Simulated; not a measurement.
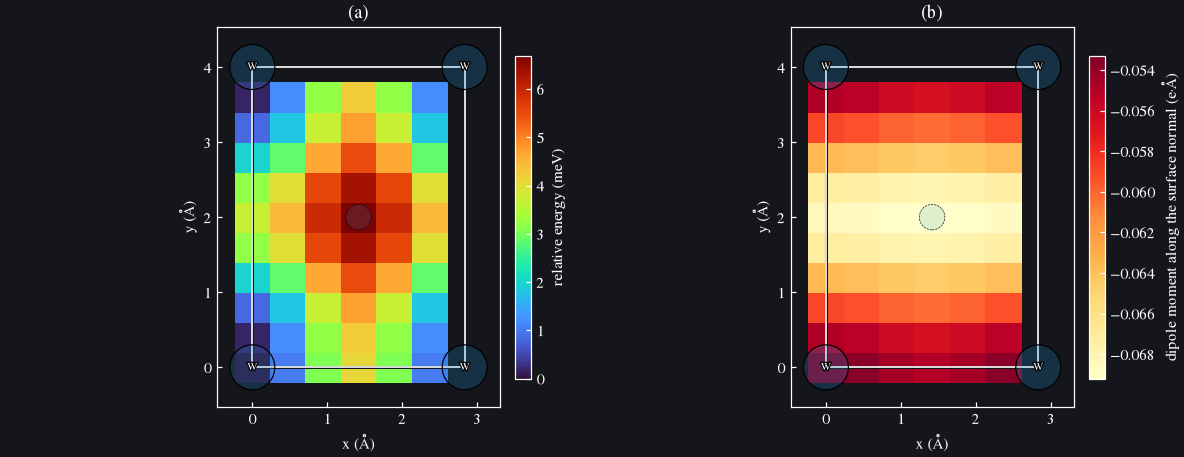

CO on a W(110) slab cut from the Fm-3m phase, its upper half relaxed before the scan (16 atoms of substrate and one adsorbate in a 2 × 2 cell). 
- CO (O end down) is moved over the surface cell at a fixed height above a rigid substrate; the origin of the map has the adsorbate above W13; the height is held at 3.70 Å.
- Places are given modulo a cell vector. The map is drawn in real space over the plane of the surface.
- Grid: 6 × 10 points; 24 points were computed and 36 follow by symmetry.
- Places are given in fractions of the 1 × 1 surface cell.
- All energies are given in meV relative to the lowest grid point.
- At a fixed height the lowest place need not be the adsorption site. The runs have no spin polarisation; a magnetic state may lie lower.
- The calculation used DFT PBE+D3(BJ), scalar-relativistic, plane waves, PAW. Settings: cutoff 420 eV, k-mesh 5×4×1, gaussian smearing 0.1 eV, no spin polarisation.

Panel (a) is the energy and panel (b) the computed dipole moment along the surface normal on the same grid.

The picture shows one coloured cell a grid point, labelled circles for the atoms of the top layer and small ones for the second layer, the outline of one cell of the plane.

**How does the dipole moment along the surface normal vary over the map, and what is it at the lowest grid point?**

It runs from −0.07 e·Å at a fourfold hollow over a second-layer W atom, (3/6, 5/10) of the cell vectors to −0.05 e·Å at the top site over a surface W atom, (0/6, 0/10) of the cell vectors. At the lowest grid point, the top site over a surface W atom, (0/6, 0/10) of the cell vectors, it is −0.05 e·Å.

PAW datasets: the set soft_1.

Cost: the run behind this (18 atoms in its input) took 14 min on 4 threads of Intel Xeon 6975P-C (Granite Rapids). The command was `dft run input.yaml --threads 4 --pin off --max-ram 12288MiB --backend cpu --events-out ev --progress --plain --runs-dir out`. The host was shared, so the time is rough. The program was a development build.
